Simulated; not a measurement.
# TePd (P6_3/mmc): reference runs

Aim: a first look at TePd with PBEsol, on the cell as given and on a disturbed one.

Program: an electronic-structure code. These are calculated values, not measurements. Logs are shortened: lines on timing, memory, paths and dates and some standing lists are left out, and cuts for length are marked.

## (1) The structure

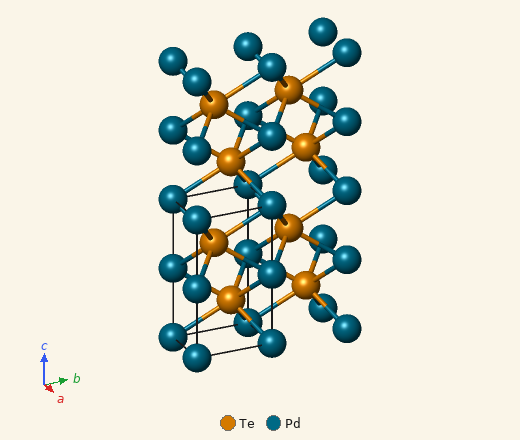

The structure, seen slightly off an axis (tellurium orange, palladium blue).

## (2) Single point, PBEsol

Contents of input.yaml:

```yaml
crystal:
  lattice:
    - [4.1521, 0.0, 0.0]
    - [-2.07605, 3.5958240791, 0.0]
    - [0.0, 0.0, 5.6719]
  atoms:
    - { symbol: Te, position: [0.6666666667, 0.3333333333, 0.75] }
    - { symbol: Te, position: [0.3333333333, 0.6666666667, 0.25] }
    - { symbol: Pd, position: [0.0, 0.0, 0.5] }
    - { symbol: Pd, position: [0.0, 0.0, 0.0] }
kpoints:
  mp_grid: { grid: [7, 7, 5] }
scf:
  occupations: { method: fermi_dirac, width: 0.05 }
hamiltonian:
  xc: pbesol
  pseudopotentials: { kind: all_electron, lapw: { basis_error: 0.001 } }
output:
  forces: true
  stress: true
  eigenvalues: true
  populations: true
```

Potentials or basis: all-electron LAPW, scalar-relativistic.

Run with:

```bash
$ dft run input.yaml --threads 2 --pin off --max-ram 8192MiB --backend cpu --events-out ev --progress --plain --runs-dir out
```

The program printed:

```text
Warning: RAYON_NUM_THREADS=2 ignored (pool sized by the plan → 2); use --threads N
Te: projections on atomic orbitals take those of the free atom 1s2 2s2 2p6 3s2 3p6 3d10 4s2 4p6 4d10 5s2 5p4, of charge +0.00 (hamiltonian.pseudopotentials.projection_atoms)
Pd: projections on atomic orbitals take those of the free atom 1s2 2s2 2p6 3s2 3p6 3d10 4s2 4p6 4d10, of charge +0.00 (hamiltonian.pseudopotentials.projection_atoms)
LAPW: plane waves up to 8.203 Å⁻¹, error target 1.0e-3 eV per atom; small_component_spin mean_spin; Pd in spheres of 1.400 Å, 28 of its electrons in bands, Dirac shells []; Te in spheres of 1.385 Å, 24 of its electrons in bands, Dirac shells [] (how accurate: hamiltonian.pseudopotentials.lapw.basis_error, Limitations)
Engine: dft, x86_64-unknown-linux-gnu
Pseudopotentials: kind: all_electron
Pseudopotential: Te, LAPW, valence charge 24, lapw/all_electron/scalar/gaussian/Te, Koelling and Harmon's equation, gaussian nucleus
Pseudopotential: Pd, LAPW, valence charge 28, lapw/all_electron/scalar/gaussian/Pd, Koelling and Harmon's equation, gaussian nucleus
Functional definition: PBEsol
  exchange = pbesol_x
  correlation = pbesol_c
Crystal: 4 atoms, lattice volume = 84.683 Å³
Basis set: ecut = 256.35173045416207 eV, 783 PW (Γ), exchange–correlation at level 2
Bands: 63, of which v1, the nominal top of the filled ones, is band 52 counted from 1 (51 counted from 0)
Symmetry: 24 space group operations
Space group: P63/mmc (ITA 194), of the structure as read, at distance tolerance 4.4e-5 Å
k-points: 24 of 245
Non-local potential: Te, projectors of the file, none
Non-local potential: Pd, projectors of the file, none
Initial density: superposition of atomic densities (chi_scale 0.1, normalization cell, long waves kept (reshape's long-wave potential 0.00 eV rms))
Initial wavefunctions: plane waves of lowest kinetic energy (no species holds an atomic orbital)
Functional: x = pbesol(κ = 0.804, μ = 0.12345679012345678), c = pbesol(β = 0.046)
iter 1 solved again at ethr=4.29e-3 eV; its pass at ethr=1.00e-1 eV (dr2=4.46e0 eV) is discarded
SCF iter   1: F=—  HF=-644097.868617 eV  |F-HF|=—  |Δ(HF+E_count)|=         —  Δρ=5.50e-2  dr2=4.47e0  ethr=4.29e-3  ⟨swp⟩=2.0  Hψ=9487  notcnv=0
preconditioner: auto → LDOS  [metal: Δε(μ)=0.057 eV  Ē_g=9.889 eV  σ=0.050 eV  W_gap=0.27  n_scr=34 (ndim 8)  ℏωp=22.8 eV  f_vac=0.055  D(μ)=3.17/eV (n_scr^D=22)  β→1.0]
iter 2 solved again at ethr=1.94e-4 eV; its pass at ethr=4.29e-3 eV (dr2=2.02e-1 eV) is discarded
SCF iter   2: F=—  HF=-644095.221748 eV  |F-HF|=—  |Δ(HF+E_count)|=    2.65e0  Δρ=1.33e-2  dr2=2.01e-1  ethr=1.94e-4  ⟨swp⟩=2.0  Hψ=7575  notcnv=0
SCF iter   3: F=—  HF=-644094.504014 eV  |F-HF|=—  |Δ(HF+E_count)|=   7.18e-1  Δρ=5.28e-3  dr2=2.82e-2  ethr=1.94e-4  ⟨swp⟩=3.0  Hψ=4881  notcnv=0
SCF iter   4: F=—  HF=-644094.405622 eV  |F-HF|=—  |Δ(HF+E_count)|=         —  Δρ=1.62e-3  dr2=3.93e-3  ethr=2.71e-5  ⟨swp⟩=2.0  Hψ=4382  notcnv=0
the basis was enlarged: its passes take 397.6 KiB over the memory plan, 2 of 2 planned eigensolver slots
SCF iter   5: F=—  HF=-644094.401970 eV  |F-HF|=—  |Δ(HF+E_count)|=   3.65e-3  Δρ=3.17e-4  dr2=1.54e-4  ethr=3.78e-6  ⟨swp⟩=2.0  Hψ=4380  notcnv=0
SCF iter   6: F=—  HF=-644094.401873 eV  |F-HF|=—  |Δ(HF+E_count)|=   9.71e-5  Δρ=7.97e-5  dr2=7.25e-6  ethr=1.48e-7  ⟨swp⟩=2.0  Hψ=4380  notcnv=0
SCF iter   7: F=—  HF=-644094.401873 eV  |F-HF|=—  |Δ(HF+E_count)|=   2.88e-7  Δρ=1.35e-5  dr2=6.31e-8  ethr=6.97e-9  ⟨swp⟩=2.0  Hψ=4380  notcnv=0
SCF iter   8: F=-644094.401873 eV  HF=-644094.401873 eV  |F-HF|=1.16e-9  |Δ(HF+E_count)|=   3.05e-8  Δρ=2.55e-6  dr2=2.60e-9  ethr=6.07e-11  ⟨swp⟩=2.8  Hψ=4435  notcnv=0
SCF 1 converged in 8 iterations: F = -644094.401873 eV  dr2 = 2.60e-9
SCF converged after 8 iterations
Free energy (F): -644094.401873 eV
Harris-Foulkes:  -644094.401873 eV  (|F-HF|=1.16e-9)
Internal energy: -644094.384224 eV  (E = F + TS)
E sigma→0 (E₀):  -644094.393049 eV
Entropy (-TS):   -0.017649 eV (-4.412 meV/atom)
Fermi energy:    17.051347 eV
--- Per-component energies (eV) ---
  E_band       = -8522.933671
  E_kinetic    = 676745.283973
  E_xc         = -17137.486790
  E_electrostatic = -1303702.181408  (all electrons and nuclei)
  E_smearing   = -0.017649  (= −TS)
  E_closure    = 0.000000  (closes the sum)
  E_atoms      = -644076.961637  (free atoms, spherical and without spin; not in F)
  Σ components = -644094.401873   (vs F -644094.401873, Δ=0.00e0)
  Basis errors (estimates in eV, not in F): energy 3.5e-4 per atom: plane waves 3.1e-4 (1.7e-4 summed), levels above the bands 5.4e-87, relativity 1.7e-8, radial functions 4.0e-5, core shells 3.2e-8; eigenvalues (radial functions only) 1.5e-6; not estimated: angular momenta, meshes, grids; target (lapw.basis_error) 1.0e-3; muffin-tin radii Pd 1.400 Å, Te 1.385 Å
--- Forces (eV/Å), atoms counted from 1 ---
  atom   1  Te     0.00000000     0.00000000     0.00000000
  atom   2  Te     0.00000000    -0.00000000    -0.00000000
  atom   3  Pd    -0.00000000     0.00000000     0.00000000
  atom   4  Pd     0.00000000     0.00000000    -0.00000000
  max |Σ_I F_I| component: 5.78e-18 eV/Å
--- Stress (GPa, compression-positive) ---
       -0.411954      -0.000000      -0.000000
       -0.000000      -0.411954      -0.000000
       -0.000000      -0.000000      -1.288559
  P = ⅓ Tr σ = -0.7042 GPa (-7.042 kbar)
--- Band table (eV; the first three rows and the last of 24) ---
  k-point 0: bands = ["-307.8934", "-307.8934", "-307.8934", "-307.8934", "-307.8503", "-307.8503", "-307.8503", "-307.8503", "-307.8395", "-307.8395", "-142.9177", "-142.9177", "-93.0232", "-93.0232", "-93.0232", "-93.0232", "-93.0166", "-93.0165", "-67.5705", "-67.5581", "-33.4101", "-33.3638", "-33.3638", "-33.3480", "-33.3480", "-33.2471", "-20.4637", "-20.4637", "-20.4618", "-20.4618", "-20.4608", "-20.4608", "-20.4506", "-20.4502", "-20.4491", "-20.4491", "3.5037", "5.8874", "10.4673", "11.5543", "11.5543", "12.4935", "13.3241", "13.3241", "13.7808", "13.7808", "14.8307", "14.8307", "15.9134", "15.9134", "16.7356", "17.5041", "18.8023", "18.8023", "19.3016", "20.2991", "22.2020", "22.2020", "25.0975", "25.0975", "25.4156", "25.9699", "26.7873"]
  k-point 1: bands = ["-307.8934", "-307.8934", "-307.8934", "-307.8934", "-307.8503", "-307.8503", "-307.8503", "-307.8503", "-307.8395", "-307.8395", "-142.9177", "-142.9177", "-93.0232", "-93.0232", "-93.0232", "-93.0232", "-93.0165", "-93.0165", "-67.5693", "-67.5593", "-33.3946", "-33.3623", "-33.3623", "-33.3495", "-33.3495", "-33.2628", "-20.4637", "-20.4637", "-20.4626", "-20.4626", "-20.4590", "-20.4590", "-20.4505", "-20.4502", "-20.4501", "-20.4501", "3.6581", "5.5157", "11.0239", "11.6940", "11.6940", "12.6611", "13.4210", "13.4210", "13.4262", "13.4262", "14.5262", "14.5262", "16.2096", "16.5076", "16.5076", "16.6002", "18.6634", "18.6634", "19.8282", "21.0555", "22.2874", "22.2874", "24.3126", "24.3126", "24.8044", "25.4579", "26.3967"]
  k-point 2: bands = ["-307.8934", "-307.8934", "-307.8934", "-307.8934", "-307.8503", "-307.8503", "-307.8503", "-307.8503", "-307.8395", "-307.8395", "-142.9177", "-142.9177", "-93.0232", "-93.0232", "-93.0232", "-93.0232", "-93.0165", "-93.0165", "-67.5662", "-67.5624", "-33.3583", "-33.3583", "-33.3541", "-33.3535", "-33.3535", "-33.3038", "-20.4635", "-20.4635", "-20.4632", "-20.4632", "-20.4560", "-20.4560", "-20.4527", "-20.4527", "-20.4504", "-20.4503", "4.1045", "4.7803", "12.0997", "12.0997", "12.1989", "12.7225", "12.7225", "12.8952", "13.7093", "13.7093", "14.1052", "14.1052", "15.3458", "15.3483", "17.4448", "17.4448", "18.2149", "18.2149", "20.9123", "21.7339", "22.6044", "22.6044", "23.2772", "23.2772", "23.8504", "23.9908", "27.6324"]
  k-point 23: bands = ["-307.8934", "-307.8934", "-307.8934", "-307.8934", "-307.8503", "-307.8503", "-307.8503", "-307.8503", "-307.8395", "-307.8395", "-142.9177", "-142.9177", "-93.0232", "-93.0232", "-93.0232", "-93.0232", "-93.0165", "-93.0165", "-67.5662", "-67.5623", "-33.3598", "-33.3594", "-33.3549", "-33.3545", "-33.3539", "-33.3037", "-20.4623", "-20.4621", "-20.4615", "-20.4609", "-20.4574", "-20.4570", "-20.4564", "-20.4531", "-20.4472", "-20.4472", "5.1858", "5.2764", "11.0421", "11.1997", "11.7356", "12.2775", "12.6530", "12.9303", "13.7046", "14.0298", "14.0919", "14.3150", "14.5411", "14.6850", "15.0629", "15.3590", "18.3774", "18.9892", "21.9264", "22.0294", "22.8571", "23.1946", "24.5520", "24.7314", "25.6288", "25.9488", "27.4342"]
--- Löwdin populations: 4 sites ---
  site symbol       q [e]
     0     Te     52.4224
     1     Te     52.4224
     2     Pd     45.3323
     3     Pd     45.3323
  spilling = 0.002503 (of n_electrons = 196.000000)
```

Run time: 30 s. Hardware: 2 threads of Intel Xeon at 2.50GHz (Skylake/Cascade Lake), shared host; peak memory 0.55 GiB.

What came out:

```yaml
Free_energy: -644094.4019 eV
Pressure: -0.7 GPa
Band_gap_on_the_k_mesh: none (metal or under the smearing width)
Loewdin_charges: Te -0.42; Pd +0.67 e
```

Stress tensor (GPa, compression positive):
```
-0.41  0.00  0.00
 0.00 -0.41  0.00
 0.00  0.00 -1.29
```

Levels at points of the mesh, in eV from the Fermi level:
| k point | band 50 | band 51 | band 52 | band 53 | band 54 | band 55 |
| --- | --- | --- | --- | --- | --- | --- |
| (0.00, 0.00, 0.00) | -1.14 | -0.32 | 0.45 | 1.75 | 1.75 | 2.25 |

Caveat: the atomic charges don't sum to the cell's charge.

## (3) Single point, PBEsol (atoms moved at random, drawn with an rms of 0.05 Å)

Contents of input.yaml:

```yaml
crystal:
  lattice:
    - [4.1521, 0.0, 0.0]
    - [-2.07605, 3.5958240791, 0.0]
    - [0.0, 0.0, 5.6719]
  atoms:
    - { symbol: Te, position: [0.669435, 0.337275, 0.748934] }
    - { symbol: Te, position: [0.335467, 0.667464, 0.243508] }
    - { symbol: Pd, position: [0.015285, 0.011723, 0.508757] }
    - { symbol: Pd, position: [-0.013587, 0.004649, 0.000515] }
kpoints:
  mp_grid: { grid: [7, 7, 5] }
scf:
  occupations: { method: fermi_dirac, width: 0.05 }
hamiltonian:
  xc: pbesol
  pseudopotentials: { kind: all_electron, lapw: { basis_error: 0.001 } }
output:
  forces: true
  stress: true
  eigenvalues: true
  populations: true
```

Potentials or basis: all-electron LAPW, scalar-relativistic.

Run with:

```bash
$ dft run input.yaml --threads 2 --pin off --max-ram 8192MiB --backend cpu --events-out ev --progress --plain --runs-dir out
```

The program printed:

```text
Warning: RAYON_NUM_THREADS=2 ignored (pool sized by the plan → 2); use --threads N
Te: projections on atomic orbitals take those of the free atom 1s2 2s2 2p6 3s2 3p6 3d10 4s2 4p6 4d10 5s2 5p4, of charge +0.00 (hamiltonian.pseudopotentials.projection_atoms)
Pd: projections on atomic orbitals take those of the free atom 1s2 2s2 2p6 3s2 3p6 3d10 4s2 4p6 4d10, of charge +0.00 (hamiltonian.pseudopotentials.projection_atoms)
LAPW: plane waves up to 8.453 Å⁻¹, error target 1.0e-3 eV per atom; small_component_spin mean_spin; Pd in spheres of 1.363 Å, 28 of its electrons in bands, Dirac shells []; Te in spheres of 1.354 Å, 24 of its electrons in bands, Dirac shells [] (how accurate: hamiltonian.pseudopotentials.lapw.basis_error, Limitations)
[... 3 set-up lines as earlier in the session ...]
[... 58 lines left out ...]
  k-point 1: bands = ["-307.9363", "-307.9355", "-307.8938", "-307.8927", "-307.8829", "-307.8619", "-307.8605", "-307.8197", "-307.8192", "-307.8092", "-142.9369", "-142.8984", "-93.0438", "-93.0408", "-93.0367", "-93.0041", "-93.0028", "-92.9978", "-67.6088", "-67.5334", "-33.4115", "-33.4060", "-33.3982", "-33.3267", "-33.3210", "-33.2606", "-20.4838", "-20.4835", "-20.4777", "-20.4742", "-20.4710", "-20.4434", "-20.4421", "-20.4356", "-20.4333", "-20.4312", "3.6536", "5.5116", "11.0180", "11.6777", "11.6916", "12.6544", "13.3714", "13.3840", "13.4386", "13.4544", "14.4963", "14.5193", "16.1926", "16.5049", "16.5370", "16.6419", "18.6467", "18.6708", "19.8405", "21.0484", "22.2821", "22.3135", "24.3043", "24.3301", "24.8119", "25.4666", "26.3886"]
  k-point 2: bands = ["-307.9363", "-307.9355", "-307.8938", "-307.8927", "-307.8829", "-307.8619", "-307.8605", "-307.8197", "-307.8192", "-307.8092", "-142.9369", "-142.8984", "-93.0438", "-93.0408", "-93.0367", "-93.0041", "-93.0028", "-92.9978", "-67.6085", "-67.5337", "-33.4056", "-33.3982", "-33.3812", "-33.3271", "-33.3215", "-33.2909", "-20.4838", "-20.4835", "-20.4774", "-20.4738", "-20.4710", "-20.4434", "-20.4420", "-20.4360", "-20.4337", "-20.4312", "4.0958", "4.7819", "12.0532", "12.0719", "12.2064", "12.7075", "12.7199", "12.8907", "13.6948", "13.7080", "14.1029", "14.1131", "15.2661", "15.4595", "17.4480", "17.4505", "18.2112", "18.2205", "20.9112", "21.7245", "22.5903", "22.6103", "23.2696", "23.2837", "23.8595", "24.0345", "27.6202"]
  k-point 122: bands = ["-307.9363", "-307.9355", "-307.8938", "-307.8927", "-307.8829", "-307.8619", "-307.8605", "-307.8197", "-307.8192", "-307.8092", "-142.9369", "-142.8984", "-93.0438", "-93.0409", "-93.0367", "-93.0041", "-93.0028", "-92.9978", "-67.6087", "-67.5334", "-33.4113", "-33.4068", "-33.3994", "-33.3279", "-33.3217", "-33.2607", "-20.4837", "-20.4819", "-20.4776", "-20.4741", "-20.4703", "-20.4430", "-20.4406", "-20.4357", "-20.4337", "-20.4300", "4.6842", "5.4203", "10.9665", "11.4123", "11.8615", "12.3834", "12.6862", "13.2368", "13.3800", "14.0509", "14.1218", "14.4086", "14.6387", "15.1623", "15.4120", "16.4995", "17.1098", "18.3907", "21.0395", "21.6190", "22.3745", "23.7440", "23.8841", "25.7749", "26.5479", "26.8332", "28.1941"]
--- Löwdin populations: 4 sites ---
  site symbol       q [e]
     0     Te     52.4169
     1     Te     52.4269
     2     Pd     45.3357
     3     Pd     45.3281
  spilling = 0.002512 (of n_electrons = 196.000000)
```

Run time: 3.8 min. Hardware: 2 threads of Intel Xeon at 2.50GHz (Skylake/Cascade Lake), shared host; peak memory 1.3 GiB.

Results:

```
Free energy            : -644094.3768 eV
Pressure               : -0.5 GPa
Largest force          : 0.426 eV/Å
Band gap on the k mesh : none (metal or under the smearing width)
Loewdin charges        : Te -0.42, -0.43; Pd +0.66, +0.67 e
```

Forces in eV/Å, atoms in the order of the input:
```
Te  -0.036  0.077  0.031
Te  -0.125  0.075  0.242
Pd  -0.055 -0.103 -0.410
Pd   0.216 -0.050  0.137
```

Levels at points of the mesh, in eV from the Fermi level:
| k point | band 50 | band 51 | band 52 | band 53 | band 54 | band 55 |
| --- | --- | --- | --- | --- | --- | --- |
| (0.00, 0.00, 0.00) | -1.08 | -0.32 | 0.45 | 1.73 | 1.76 | 2.28 |

Caveat: the atomic charges don't sum to the cell's charge.
